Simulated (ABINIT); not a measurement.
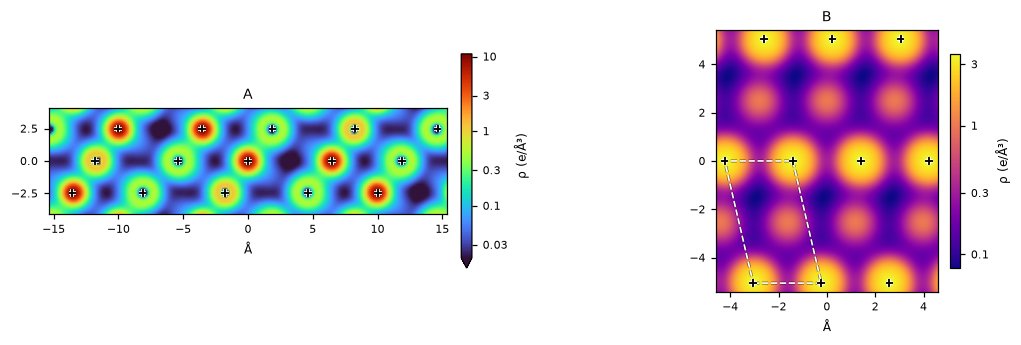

The valence pseudo-density of 2 systems, each on a plane through atoms (crosses mark nuclei in the plane).

Theory: ABINIT, Kohn-Sham DFT of a periodic cell, PBEsol, JTH PAW PBE v2.0.

System 1: Au, the (100) plane of the conventional cell. Space group P-1; a cell that goes back to a database of computed crystals (as listed there, or changed since), not necessarily the ambient phase; computed pressure about −8 GPa in this cell.

```yaml
crystal:
  lattice:
    - [2.81549, 0.00000, 0.00000]
    - [-0.01296, 2.82018, 0.00000]
    - [-1.13789, -1.18541, 4.92401]
  atoms:
    - { symbol: Au, position: [0.16933, 0.15517, 0.77332] }
    - { symbol: Au, position: [0.83067, 0.84483, 0.22668] }
```

System 2: Bi2Te2S, the (110) plane of the conventional cell. Space group R-3m; not relaxed (largest force 0.8 eV/Å); computed pressure about −4 GPa in this cell.

```
Bi Te S
1.0
     4.32543    0.00000    0.00000
    -2.16272    3.74593    0.00000
     0.00000    0.00000   30.07078
Bi Te S
6 6 3
Direct
  0.33333 0.66667 0.05867
  0.00000 0.00000 0.39200
  0.66667 0.33333 0.72533
  0.33333 0.66667 0.27467
  0.00000 0.00000 0.60800
  0.66667 0.33333 0.94133
  0.66667 0.33333 0.12133
  0.33333 0.66667 0.45467
  0.00000 0.00000 0.78800
  0.00000 0.00000 0.21200
  0.66667 0.33333 0.54533
  0.33333 0.66667 0.87867
  0.00000 0.00000 0.00000
  0.66667 0.33333 0.33333
  0.33333 0.66667 0.66667
```

Q: Which map belongs to which system?

A: Panel A is system 2, Bi2Te2S: the plane holds Bi, Te and S. Bi–S (3.06 Å): ρ at the midpoint is about 0.2 e/Å³. Panel B is system 1, Au: the plane holds Au. Au–Au (2.82 Å): ρ is about 0.32 e/Å³ halfway.

Wall time of the runs: PBEsol single point (2 atoms), 4.6 min; PBEsol band structure (5 atoms), 36 min. They ran on one thread of Arm Neoverse V1. Launch command: `abinit run.abi > log 2>&1`. Each time covers all that its run computed. The hosts were shared with other jobs, which can slow a run.
